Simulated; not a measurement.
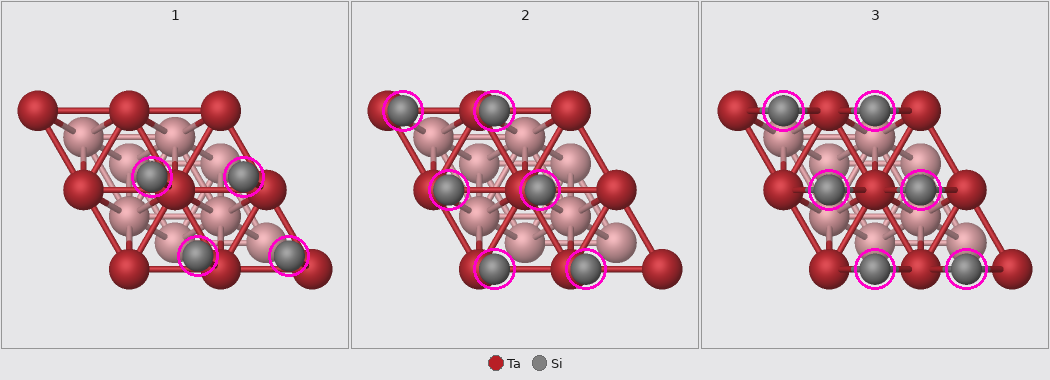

Si on a Ta(111) slab cut from the Fm-3m phase, its upper half relaxed before the scan (3 atoms of substrate and one adsorbate in a 1 × 1 cell). Si is moved over the surface cell; relaxed at each place: the height of the adsorbate's atoms; substrate rigid; the origin of the map has the adsorbate above Ta3. Places are given modulo a cell vector. The map is drawn in real space over the plane of the surface. Grid: 6 × 6 points; 10 points were computed and 26 follow by symmetry. All energies are given in eV relative to the lowest grid point. With one adsorbate in each 1 × 1 cell, its nearest image is 3.0 Å away, so neighbouring adsorbates interact. Theory: DFT PBE, scalar-relativistic, plane waves, PAW. Settings: cutoff 420 eV, k-mesh 9×9×1, gaussian smearing 0.1 eV, no spin polarisation.

The numbered pictures are structures from this grid. Rings mark the moved atoms.

### Which is the most stable, and how do the others follow?

3, at a bridge site between two Ta atoms, (3/6, 0/6) of the cell vectors: 0.07 eV; 1, at (5/6, 1/6) of the cell vectors [nearest 1 Ta at 2.54 Å]: 0.38 eV; 2, at (1/6, 0/6) of the cell vectors [nearest 1 Ta at 2.55 Å]: 0.60 eV.

The map, with the structures marked:

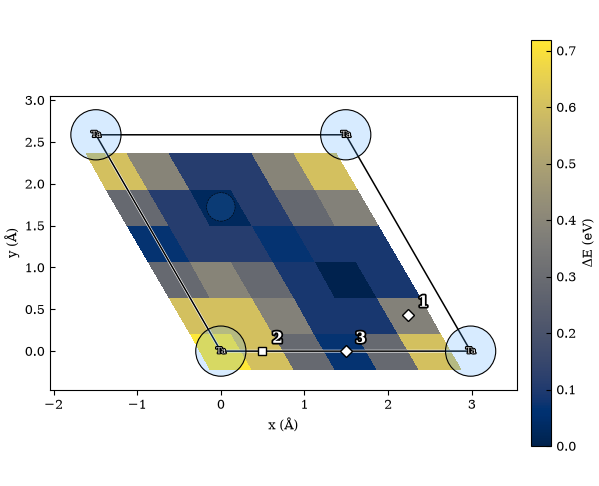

Drawn: one coloured cell a grid point, labelled circles for the atoms of the top layer and small ones for the second layer, the outline of one cell of the plane.

PAW datasets: the set soft_1.

Time and hardware: the run behind this (4 atoms in its input) took 4.8 min of wall time on one thread of Intel Xeon Platinum 8259CL (Skylake/Cascade Lake). Launch command: `dft run input.yaml --threads 1 --pin off --max-ram 3072MiB --backend cpu --events-out ev --progress --plain --runs-dir out`. The host was shared, so the time is rough. The program was a development build.
